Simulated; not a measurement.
**Al: geometry relaxation (part 1 of 2)**

Al (slab, 22 atoms in the cell), computed with DFT r2SCAN, scalar-relativistic, plane waves, PAW, no spin polarisation.

The structure derives from a Materials Project entry. It belongs to a series of runs on one base structure; here: (1 0 2) slab, atoms relaxed. Figures and captions count atoms from 1; the log counts them from 0 in places.

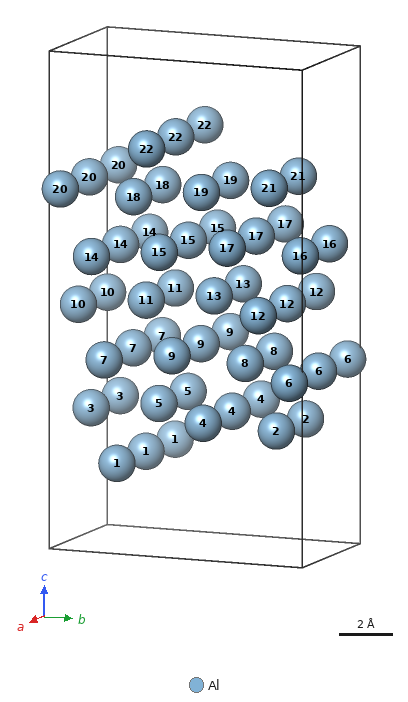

**Figure 1.** The structure as given in the input (spheres-only view of the 2 × 1 repeat of the cell, with the vacuum cut short, seen slightly off an axis; atoms are numbered from 1 in the order of the input). An atom can appear more than once, as a periodic image.

**Key numbers**

| quantity | value |
| --- | --- |
| outcome | converged |
| electrons treated | 66 |
| free energy | −11884.6736 eV |
| work function, top face | 4.31 eV |
| work function, bottom face | 4.31 eV |
| Fermi energy | 1.245 eV |
| gap on the k-point mesh | none (metallic) |
| final volume | 805.37 Å³ |
| work function (upper face) | 4.31 eV |
| largest force (length of the vector) at the end | 0.017 eV/Å |
| hardware | 2 threads of Intel Xeon @ 2.50GHz (Skylake/Cascade Lake), 189 GiB of memory available, shared host |
| wall time | 12 min (CPU time 24 min) |
| peak memory | 3 GiB |

The program warns: the exchange-correlation potential is rough where the density is thin.

**The input**
```yaml
crystal:
  lattice:
    - [2.8221979689, 0.0, 0.0]
    - [0.0, 10.4728290076, 0.0]
    - [0.0, 0.0, 27.2486808779]
  atoms:
    - { symbol: Al, position: [0.0, 0.2681546104, 0.2752426818] }
    - { symbol: Al, position: [0.5, 0.8407730519, 0.3281267567] }
    - { symbol: Al, position: [0.5, 0.1089276623, 0.3413477754] }
    - { symbol: Al, position: [0.0, 0.6089276623, 0.3413477754] }
    - { symbol: Al, position: [0.5, 0.3770822727, 0.3545687941] }
    - { symbol: Al, position: [0.0, 0.9497007143, 0.407452869] }
    - { symbol: Al, position: [0.0, 0.2178553247, 0.4206738877] }
    - { symbol: Al, position: [0.5, 0.7178553247, 0.4206738877] }
    - { symbol: Al, position: [0.0, 0.4860099351, 0.4338949064] }
    - { symbol: Al, position: [0.5, 0.0586283766, 0.4867789813] }
    - { symbol: Al, position: [0.5, 0.326782987, 0.5] }
    - { symbol: Al, position: [0.0, 0.826782987, 0.5] }
    - { symbol: Al, position: [0.5, 0.5949375974, 0.5132210187] }
    - { symbol: Al, position: [0.0, 0.167556039, 0.5661050936] }
    - { symbol: Al, position: [0.0, 0.4357106494, 0.5793261123] }
    - { symbol: Al, position: [0.5, 0.9357106494, 0.5793261123] }
    - { symbol: Al, position: [0.0, 0.7038652597, 0.592547131] }
    - { symbol: Al, position: [0.5, 0.2764837013, 0.6454312059] }
    - { symbol: Al, position: [0.5, 0.5446383117, 0.6586522246] }
    - { symbol: Al, position: [0.0, 0.0446383117, 0.6586522246] }
    - { symbol: Al, position: [0.5, 0.8127929221, 0.6718732433] }
    - { symbol: Al, position: [0.0, 0.3854113636, 0.7247573182] }
basis:
  ecutwfc: 500
kpoints:
  mp_grid: { grid: [12, 4, 1] }
hamiltonian:
  xc: r2scan
scf:
  occupations: { method: gaussian, width: 0.1 }
output:
  forces: true
  eigenvalues: true
  write_density: true
  write_potential: true
  elf: true
  volumetric_format: npy
relax:
  adjacent_minimum: "off"
  f_tol: 0.02
  max_steps: 60
efield:
  axis: 3
  dipole_correction: true
  ramp_width: 0.04
```

Launched with:
```bash
dft run input.yaml --threads 2 --pin off --max-ram 5120MiB --backend cpu --events-out ev --progress --plain --runs-dir out
```

**Output**
```
Engine: dft, x86_64-unknown-linux-gnu
Pseudopotentials: kind: paw
Pseudopotential: Al, paw, valence charge 3, recommended cutoff 500 eV (meta_gga), Al.paw
Functional definition: r2SCAN
  parameter k0 = 0.174
  parameter k1 = 0.065
  parameter a1 = 4.9479
  exchange = r2scan_x(k0 = k0, k1 = k1, a1 = a1)
  correlation = r2scan_c
Crystal: 22 atoms, lattice volume = 805.373 Å³
Basis set: ecut = 500 eV, 20419 PW (Γ), exchange–correlation on 96×320×800 points (64 copies of the dense FFT grid, shifted against one another)
Bands: 55, of which v1, the nominal top of the filled ones, is band 33 counted from 1 (32 counted from 0)
Symmetry: 2 space group operations
k-points: 21 of 48 (time reversal used)
Non-local potential: Al, projectors of the file, l = 0: 2, l = 1: 2, l = 2: 1
PAW form: soft (Blöchl's): semilocal exchange-correlation on the pseudo side does not see the compensation charge
PAW frozen core: Al, regenerated for the run's functional (the file was generated under x = pbe(κ = 0.804, μ = 0.2195149727645171), c = pbe(β = 0.06672455060314922))
PAW one-centre angular grid: Al, 302 points (default); XC on 160 Gauss nodes
Initial density: superposition of atomic densities (neutral atoms: chi_scale 0, normalization atom), corrected by the library's trained network
Initial wavefunctions: pseudopotential atomic-orbital guess
Functional: x = r2scan, c = r2scan; τ floored in thin density (d = 2e-4 eV/Å³)
SCF iter   1: F=—  HF=-11884.450297 eV  |F-HF|=—  |Δ(HF+E_count)|=         —  Δρ=2.62e-3  dr2=1.10e-1  dr2_τ=9.00e-2  ethr=1.77e-3  p=0.000 e·Å  D=1.87e-12 V/Å  ΔV_dip=-0.00 eV  dr2_dipole=8.75e-7  V_vac-E_F(+/−)=4.15/4.15 eV  ⟨swp⟩=13.1  Hψ=8299  notcnv=0  defer=18
efield: sawtooth ramp at fractional position 0.9800 (placed from the atoms, in the widest stretch of the axis that holds none; the zero of the levels goes with the place), width 0.0400; the density the first Hamiltonian is built on has a dipole p = 0.000 e·Å; the dipole correction subtracts the counter field D = 1.87e-12 V/Å, which shifts the + side's vacuum level by -0.00 eV against the − side's; the planar-averaged density in the ramp window peaks in size at 3.4e-5 e/Å³
preconditioner: auto → LDOS  [metal: Δε(μ)=0.037 eV  Ē_g=6.884 eV  σ=0.100 eV  W_gap=0.21  n_scr=66 (ndim 8)  ℏωp=10.6 eV  f_vac=0.450  D(μ)=9.70/eV (n_scr^D=48)  β→1.0]
SCF iter   2: F=—  HF=-11884.576248 eV  |F-HF|=—  |Δ(HF+E_count)|=   1.26e-1  Δρ=8.28e-4  dr2=6.77e-3  dr2_τ=3.49e-5  ethr=1.67e-4  p=0.000 e·Å  D=1.02e-5 V/Å  ΔV_dip=-0.00 eV  dr2_dipole=1.33e-6  V_vac-E_F(+/−)=4.25/4.25 eV  ⟨swp⟩=2.0  Hψ=2216  notcnv=0  defer=284
SCF iter   3: F=—  HF=-11884.577404 eV  |F-HF|=—  |Δ(HF+E_count)|=   1.16e-3  Δρ=2.08e-4  dr2=6.78e-4  dr2_τ=3.19e-6  ethr=1.03e-5  p=-0.000 e·Å  D=-1.76e-6 V/Å  ΔV_dip=0.00 eV  dr2_dipole=8.45e-8  V_vac-E_F(+/−)=4.29/4.29 eV  ⟨swp⟩=2.1  Hψ=1632  notcnv=0  defer=284
SCF iter   4: F=—  HF=-11884.577592 eV  |F-HF|=—  |Δ(HF+E_count)|=   1.88e-4  Δρ=5.07e-5  dr2=3.63e-5  dr2_τ=1.73e-7  ethr=1.03e-6  p=0.000 e·Å  D=1.45e-7 V/Å  ΔV_dip=-0.00 eV  dr2_dipole=3.80e-10  V_vac-E_F(+/−)=4.29/4.29 eV  ⟨swp⟩=2.4  Hψ=1648  notcnv=0  defer=284
iter 5 did not close the SCF: its close was put off for the readings that it lacked (scf_convergence_deferred on its scf_iter line)
SCF iter   5: F=-11884.577611 eV  HF=-11884.577610 eV  |F-HF|=8.02e-7  |Δ(HF+E_count)|=   1.78e-5  Δρ=1.26e-5  dr2=2.22e-6  dr2_τ=1.01e-8  ethr=5.50e-8  p=-0.000 e·Å  D=-1.50e-7 V/Å  ΔV_dip=0.00 eV  dr2_dipole=2.63e-11  V_vac-E_F(+/−)=4.29/4.29 eV  ⟨swp⟩=2.9  Hψ=1893  notcnv=0  defer=284
SCF iter   6: F=-11884.577611 eV  HF=-11884.577611 eV  |F-HF|=3.03e-8  |Δ(HF+E_count)|=   1.37e-6  Δρ=2.90e-6  dr2=1.36e-7  dr2_τ=7.04e-10  ethr=3.36e-9  p=-0.000 e·Å  D=-4.65e-8 V/Å  ΔV_dip=0.00 eV  dr2_dipole=8.55e-11  V_vac-E_F(+/−)=4.29/4.29 eV  ⟨swp⟩=31.9  Hψ=13120  notcnv=0
SCF 1 converged in 6 iterations: F = -11884.577611 eV  dr2 = 1.36e-7
  greatest PAW one-centre occupation: 0.482 electrons in one spin orbital (limit 2), on the Al atom at site 0 (counted from 0), in its partial waves of l = 0
relax step   1: F+E_penalty+E_count = -11884.57761111 eV  Δ(F+E_penalty+E_count) = +0.000e0 eV  max|allowed force component| = 2.694e-1 eV/Å  Δτ_max = 0.0000 Å  (6 SCF iters, dr2 threshold 1.00e-5 eV, accepted)
Initial density: handed on by an earlier stage of this run
Initial wavefunctions: those handed on with the density
iter 1 solved again at ethr=4.99e-4 eV; its pass at ethr=3.10e-3 eV (dr2=3.29e-1 eV) is discarded
SCF iter   1: F=—  HF=-11884.682204 eV  |F-HF|=—  |Δ(HF+E_count)|=         —  Δρ=2.01e-3  dr2=3.32e-1  dr2_τ=2.68e-3  ethr=4.99e-4  p=-0.000 e·Å  D=-4.65e-8 V/Å  ΔV_dip=0.00 eV  dr2_dipole=1.08e-10  V_vac-E_F(+/−)=4.30/4.30 eV  ⟨swp⟩=1.0  Hψ=4240  notcnv=0  defer=288
efield: sawtooth ramp at fractional position 0.9800 (handed on by an earlier solve), width 0.0400; the density the first Hamiltonian is built on has a dipole p = -0.000 e·Å; the dipole correction subtracts the counter field D = -4.65e-8 V/Å, which shifts the + side's vacuum level by +0.00 eV against the − side's; the planar-averaged density in the ramp window peaks in size at 2.3e-7 e/Å³
preconditioner: auto → LDOS  [metal: Δε(μ)=0.011 eV  Ē_g=6.887 eV  σ=0.100 eV  W_gap=0.06  n_scr=66 (ndim 8)  ℏωp=10.6 eV  f_vac=0.447  D(μ)=7.69/eV (n_scr^D=42)  β→1.0]
SCF iter   2: F=—  HF=-11884.669176 eV  |F-HF|=—  |Δ(HF+E_count)|=   1.30e-2  Δρ=6.32e-4  dr2=1.19e-2  dr2_τ=1.24e-4  ethr=4.99e-4  p=0.000 e·Å  D=2.79e-6 V/Å  ΔV_dip=-0.00 eV  dr2_dipole=6.86e-9  V_vac-E_F(+/−)=4.33/4.33 eV  ⟨swp⟩=2.5  Hψ=1426  notcnv=0  defer=288
SCF iter   3: F=—  HF=-11884.668174 eV  |F-HF|=—  |Δ(HF+E_count)|=   1.00e-3  Δρ=1.59e-4  dr2=1.98e-3  dr2_τ=2.60e-6  ethr=1.81e-5  p=0.000 e·Å  D=3.07e-7 V/Å  ΔV_dip=-0.00 eV  dr2_dipole=7.19e-9  V_vac-E_F(+/−)=4.32/4.32 eV  ⟨swp⟩=2.4  Hψ=1590  notcnv=0  defer=288
SCF iter   4: F=—  HF=-11884.667998 eV  |F-HF|=—  |Δ(HF+E_count)|=   1.76e-4  Δρ=3.97e-5  dr2=1.12e-4  dr2_τ=5.32e-8  ethr=3.00e-6  p=0.000 e·Å  D=5.04e-8 V/Å  ΔV_dip=-0.00 eV  dr2_dipole=2.80e-9  V_vac-E_F(+/−)=4.32/4.32 eV  ⟨swp⟩=1.6  Hψ=1390  notcnv=0  defer=288
SCF iter   5: F=-11884.667995 eV  HF=-11884.667995 eV  |F-HF|=3.02e-7  |Δ(HF+E_count)|=   2.59e-6  Δρ=7.63e-6  dr2=1.30e-6  dr2_τ=6.08e-9  ethr=6.87e-9  p=-0.000 e·Å  D=-5.65e-7 V/Å  ΔV_dip=0.00 eV  dr2_dipole=4.30e-10  V_vac-E_F(+/−)=4.32/4.32 eV  ⟨swp⟩=28.9  Hψ=14115  notcnv=0
SCF 2 converged in 5 iterations: F = -11884.667995 eV  dr2 = 1.30e-6
  greatest PAW one-centre occupation: 0.478 electrons in one spin orbital (limit 2), on the Al atom at site 0 (counted from 0), in its partial waves of l = 0
relax step   2: F+E_penalty+E_count = -11884.66799512 eV  Δ(F+E_penalty+E_count) = -9.038e-2 eV  max|allowed force component| = 6.391e-2 eV/Å  Δτ_max = 0.0922 Å  (5 SCF iters, dr2 threshold 4.54e-6 eV, accepted)
SCF iter   1: F=—  HF=-11884.673885 eV  |F-HF|=—  |Δ(HF+E_count)|=         —  Δρ=5.82e-4  dr2=9.41e-3  dr2_τ=2.17e-4  ethr=5.51e-4  p=-0.000 e·Å  D=-5.65e-7 V/Å  ΔV_dip=0.00 eV  dr2_dipole=3.12e-10  V_vac-E_F(+/−)=4.31/4.31 eV  ⟨swp⟩=2.0  Hψ=2246  notcnv=0  defer=288
efield: sawtooth ramp at fractional position 0.9800 (handed on by an earlier solve), width 0.0400; the density the first Hamiltonian is built on has a dipole p = -0.000 e·Å; the dipole correction subtracts the counter field D = -5.65e-7 V/Å, which shifts the + side's vacuum level by +0.00 eV against the − side's; the planar-averaged density in the ramp window peaks in size at 2.0e-7 e/Å³
preconditioner: auto → LDOS  [metal: Δε(μ)=0.012 eV  Ē_g=6.886 eV  σ=0.100 eV  W_gap=0.07  n_scr=66 (ndim 8)  ℏωp=10.6 eV  f_vac=0.447  D(μ)=7.87/eV (n_scr^D=42)  β→1.0]
SCF iter   2: F=—  HF=-11884.673678 eV  |F-HF|=—  |Δ(HF+E_count)|=   2.07e-4  Δρ=1.95e-4  dr2=9.41e-4  dr2_τ=5.42e-6  ethr=1.43e-5  p=0.000 e·Å  D=1.50e-6 V/Å  ΔV_dip=-0.00 eV  dr2_dipole=1.43e-9  V_vac-E_F(+/−)=4.32/4.32 eV  ⟨swp⟩=2.5  Hψ=2073  notcnv=0  defer=288
SCF iter   3: F=—  HF=-11884.673664 eV  |F-HF|=—  |Δ(HF+E_count)|=   1.47e-5  Δρ=4.70e-5  dr2=8.38e-5  dr2_τ=2.46e-7  ethr=1.43e-6  p=-0.000 e·Å  D=-6.36e-7 V/Å  ΔV_dip=0.00 eV  dr2_dipole=2.34e-9  V_vac-E_F(+/−)=4.31/4.31 eV  ⟨swp⟩=2.0  Hψ=1407  notcnv=0  defer=288
SCF iter   4: F=—  HF=-11884.673599 eV  |F-HF|=—  |Δ(HF+E_count)|=   6.48e-5  Δρ=9.58e-6  dr2=2.16e-6  dr2_τ=7.35e-9  ethr=1.27e-7  p=0.000 e·Å  D=6.00e-7 V/Å  ΔV_dip=-0.00 eV  dr2_dipole=6.17e-11  V_vac-E_F(+/−)=4.31/4.31 eV  ⟨swp⟩=2.2  Hψ=1568  notcnv=0  defer=288
SCF iter   5: F=—  HF=-11884.673599 eV  |F-HF|=—  |Δ(HF+E_count)|=   1.54e-8  Δρ=2.62e-6  dr2=1.87e-7  dr2_τ=5.12e-10  ethr=3.27e-9  p=-0.000 e·Å  D=-2.18e-7 V/Å  ΔV_dip=0.00 eV  dr2_dipole=2.34e-11  V_vac-E_F(+/−)=4.31/4.31 eV  ⟨swp⟩=2.4  Hψ=1685  notcnv=0  defer=288
SCF iter   6: F=-11884.673599 eV  HF=-11884.673599 eV  |F-HF|=1.64e-9  |Δ(HF+E_count)|=   6.04e-8  Δρ=4.60e-7  dr2=3.57e-9  dr2_τ=2.09e-11  ethr=1.52e-10  p=0.000 e·Å  D=3.06e-8 V/Å  ΔV_dip=-0.00 eV  dr2_dipole=6.18e-13  V_vac-E_F(+/−)=4.31/4.31 eV  ⟨swp⟩=24.7  Hψ=11441  notcnv=0
SCF 3 converged in 6 iterations: F = -11884.673599 eV  dr2 = 3.57e-9
  greatest PAW one-centre occupation: 0.478 electrons in one spin orbital (limit 2), on the Al atom at site 21 (counted from 0), in its partial waves of l = 0
relax step   3: F+E_penalty+E_count = -11884.67359901 eV  Δ(F+E_penalty+E_count) = -5.604e-3 eV  max|allowed force component| = 1.608e-2 eV/Å  Δτ_max = 0.0377 Å  (6 SCF iters, accepted)
iter 1 solved again at ethr=5.39e-12 eV; its pass at ethr=3.10e-3 eV (dr2=3.55e-9 eV) is discarded
SCF iter   1: F=—  HF=-11884.673599 eV  |F-HF|=—  |Δ(HF+E_count)|=         —  Δρ=4.60e-7  dr2=3.57e-9  dr2_τ=2.09e-11  ethr=5.39e-12  p=0.000 e·Å  D=3.06e-8 V/Å  ΔV_dip=-0.00 eV  dr2_dipole=6.24e-13  V_vac-E_F(+/−)=4.31/4.31 eV  ⟨swp⟩=1.0  Hψ=3216  notcnv=0
efield: sawtooth ramp at fractional position 0.9800 (kept from the solve that this one continues, or follows in the run), width 0.0400; the density the first Hamiltonian is built on has a dipole p = 0.000 e·Å; the dipole correction subtracts the counter field D = 3.06e-8 V/Å, which shifts the + side's vacuum level by -0.00 eV against the − side's; the planar-averaged density in the ramp window peaks in size at 2.1e-7 e/Å³
preconditioner: auto → LDOS  [metal: Δε(μ)=0.012 eV  Ē_g=6.882 eV  σ=0.100 eV  W_gap=0.07  n_scr=66 (ndim 8)  ℏωp=10.6 eV  f_vac=0.447  D(μ)=7.94/eV (n_scr^D=42)  β→1.0]
SCF iter   2: F=-11884.673599 eV  HF=-11884.673599 eV  |F-HF|=2.82e-10  |Δ(HF+E_count)|=   2.59e-9  Δρ=1.72e-7  dr2=6.18e-10  dr2_τ=3.11e-12  ethr=5.39e-12  p=-0.000 e·Å  D=-4.66e-8 V/Å  ΔV_dip=0.00 eV  dr2_dipole=2.25e-13  V_vac-E_F(+/−)=4.31/4.31 eV  ⟨swp⟩=11.1  Hψ=7225  notcnv=0
SCF 4 converged in 2 iterations: F = -11884.673599 eV  dr2 = 6.18e-10
```

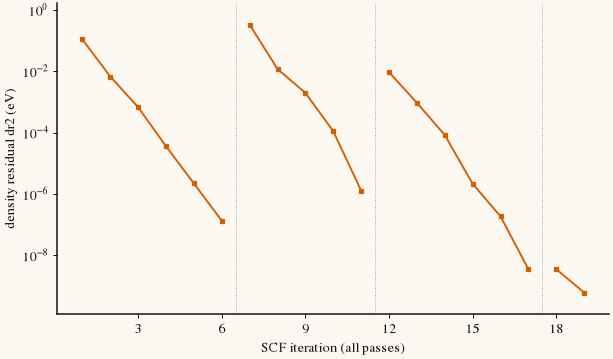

**Figure 2.** Convergence of the self-consistent field: density residual dr2 against the SCF iteration. Dotted lines part the SCF passes that the log prints in full.

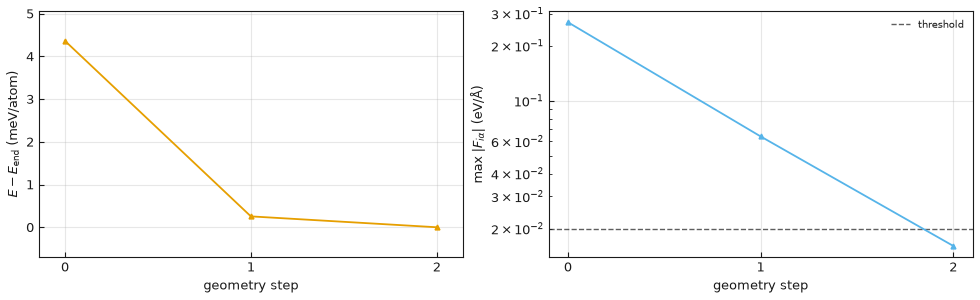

**Figure 3.** Progress of the relaxation, step by step (the first geometry is step 0 here and step 1 in the log).

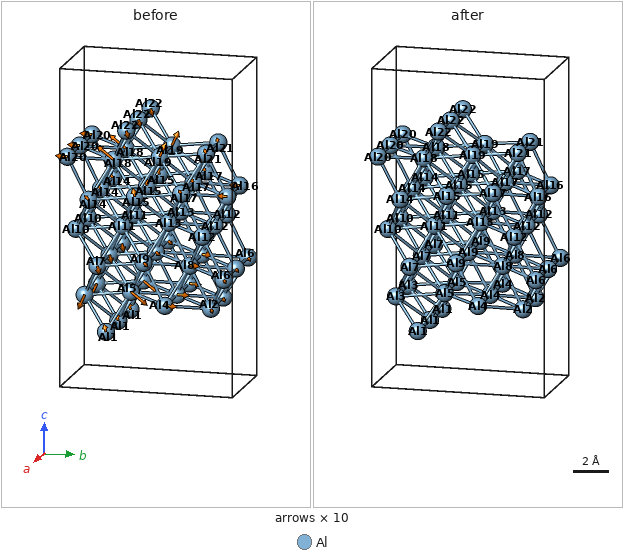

**Figure 4.** Before (left) and after (right) the relaxation, at one scale (ball-and-stick view of the 2 × 1 repeat of the cell, with the vacuum cut short, seen slightly off an axis). The orange arrows give the displacements, magnified 10 times. The largest moves, 0.13 Å, are those of Al5 and Al18. The cell stays as it was. Among the contacts that change: Al18–Al19 2.831 → 2.976 Å, Al19–Al22 2.831 → 2.758 Å, Al15–Al18 2.831 → 2.899 Å, Al19–Al21 2.831 → 2.771 Å. Among the angles that change: Al3–Al1–Al5 90.0° → 95.7°, Al3–Al1–Al5 60.1° → 65.1°. Over 2 geometry steps the energy falls by 4.4 meV per atom. Largest force component: 0.27 eV/Å at the start, 0.016 eV/Å at the end. (Atoms are counted from 1 in the order of the input.)
